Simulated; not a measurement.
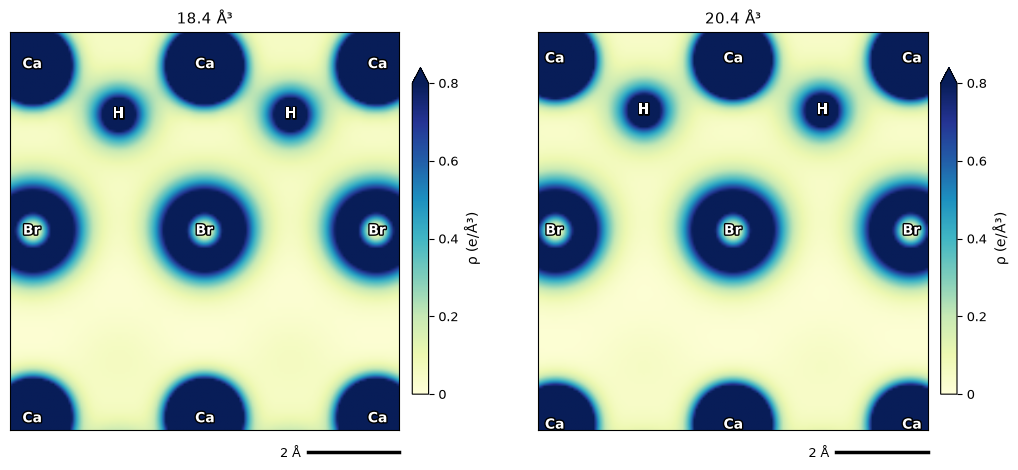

CaHBr. The valence electron density of cells scaled evenly to different volumes (given per atom above each panel), on the (010) plane of each (indices in the axes of the cell below), at one length scale and on one colour scale.

The calculation used Kohn-Sham DFT of a periodic cell, PBE, built-in PAW.

In a PAW calculation such maps are meaningful between the atoms, not at the nuclei.

The largest cell:

```xyz
6
Lattice="3.9088 0.0000 0.0000 0.0000 3.9088 0.0000 0.0000 0.0000 8.0151" Properties=species:S:1:pos:R:3 pbc="T T T"
Br    1.9544    0.0000    2.6450
Br    0.0000    1.9544    5.3701
Ca    1.9544    0.0000    6.8930
Ca    0.0000    1.9544    1.1221
H     1.9544    1.9544    0.0000
H     0.0000    0.0000    0.0000
```

| volume (Å³/atom) | Ca–H contact in the plane (Å) | ρ at its midpoint (e/Å³) | pressure (GPa) | gap on the mesh (eV) | 
| --- | --- | --- | --- | --- |
| 18.45 | 2.179 | 0.278 | 4.3 | 3.83 | 
| 20.02 | 2.239 | ? | ? | ? | 
| 20.41 | 2.254 | 0.230 | −0.1 | 3.78 | 

Estimate the missing row, and compare with the calculation.

Over the known rows ln ρ falls by 2.53 per Å of Ca–H distance (the line through the two), which gives 0.239 e/Å³ at 2.239 Å; the calculation gives 0.239 e/Å³. For the pressure, a straight line in volume between the neighbouring rows gives 0.8 GPa; the calculation gives 0.6. For the gap on the mesh, a straight line in volume between the neighbouring rows gives 3.79 eV; the calculation gives 3.79.

Time and hardware: 3 timed runs behind this (PBE single point; inputs of 6 atoms) took 4.1 to 4.7 s of wall time each, on one thread of Intel Xeon at 2.3 GHz. Launch command: `dft run input.yaml --threads 1 --pin off --max-ram 3584MiB --backend cpu --events-out ev --progress --plain --runs-dir out`. The hosts were shared, so the times are rough. The program was a development build.
